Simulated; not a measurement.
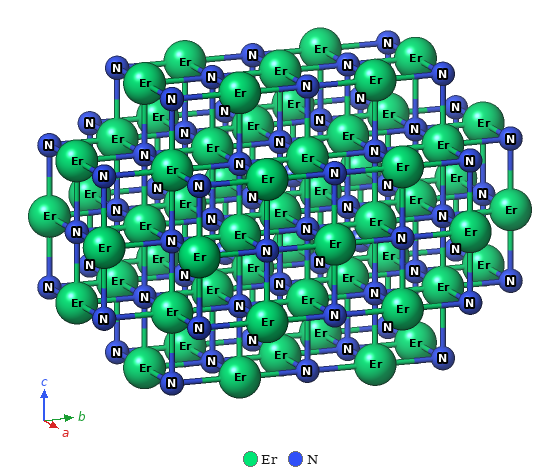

ErN (space group Fm-3m, No. 225): a calculation's input that goes back to an entry of the Crystallography Open Database (an earlier step may have relaxed or displaced it).

Bonds are taken as Er–N below 2.7 Å; no other contact counts. Atoms with one bond or none are removed and atoms with two bonds are replaced by edges, until no such atom is left.

Question: What kind of net remains, and which atoms are its nodes?

Answer: A uninodal 6-connected, three-periodic net: Er and N are 6-connected nodes.

Question: Does the net have a name?

Answer: It is the pcu net, known from NaCl, ReO3 and the B-X framework of perovskite.

Question: Is the net interpenetrated?

Answer: It is a single net, without interpenetration.

Question: Give the first six terms of the coordination sequence (nodes one, two, three … edges away).

Answer: Er and N: 6, 18, 38, 66, 102, 146.

Question: How many nodes does the smallest cycle have?

Answer: Four.

The simplified net, drawn on the atoms' positions. Nodes are coloured by element. Edges to nodes outside the piece are drawn as stubs.

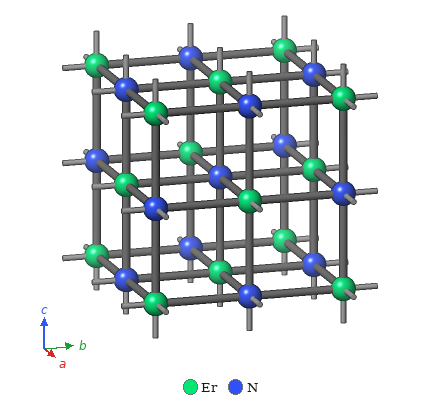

The run behind this (2 atoms in its input) needed 14 min of wall time on one thread of Arm Neoverse V1, with a peak memory of 2 GiB. The command was `dft run input.yaml --threads 1 --pin off --max-ram 3072MiB --backend cpu --events-out ev --progress --plain --runs-dir out`. The host was shared, so the time is rough. The program was a development build.
